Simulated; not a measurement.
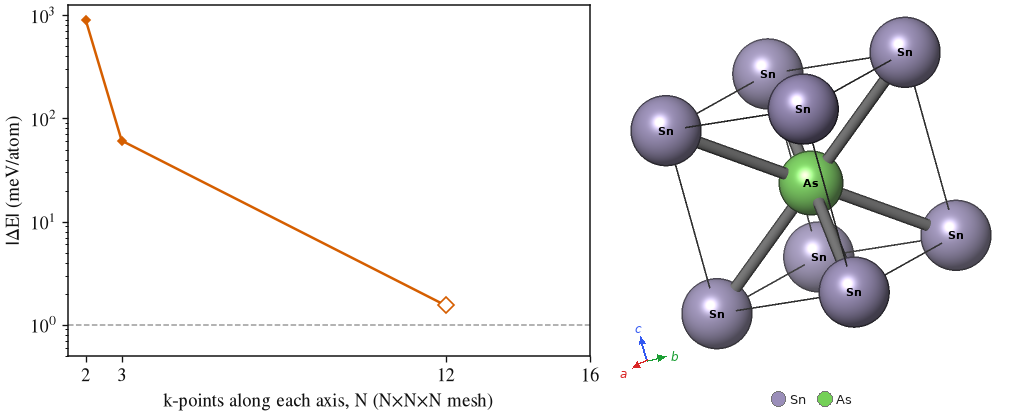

Beside the plot: the structure.

Scan of the k-point mesh.
SnAs (Fm-3m, 2 atoms in the cell); the program, DFT PBE, scalar-relativistic, plane waves, PAW; cutoff 420 eV, Fermi–Dirac smearing of 0.15 eV.
ΔE is the free energy less its value at the densest setting, 16×16×16.
Dashed lines or grey bands mark the tolerance: 1 meV/atom.
On logarithmic panels, open markers lie below the reference value and filled ones above.

Question: From which setting is the free energy converged to 1 meV/atom?

Answer: The free energy at the last setting but one, 12×12×12, is still more than 1 meV/atom from the densest setting's value, so the scan doesn't show it converged. It is off by 910 meV/atom at 2×2×2, 61 meV/atom at 3×3×3 and 1.5 meV/atom at 12×12×12. The system is metallic at this level, and the Fermi surface makes the k-point sum converge slowly and unevenly.

Cost: 4 timed runs behind this (PBE phonon) needed 4.4 s to 2.7 min of wall time each, on one thread of Arm Neoverse N1. The hosts were shared with other jobs. The program was a development build.
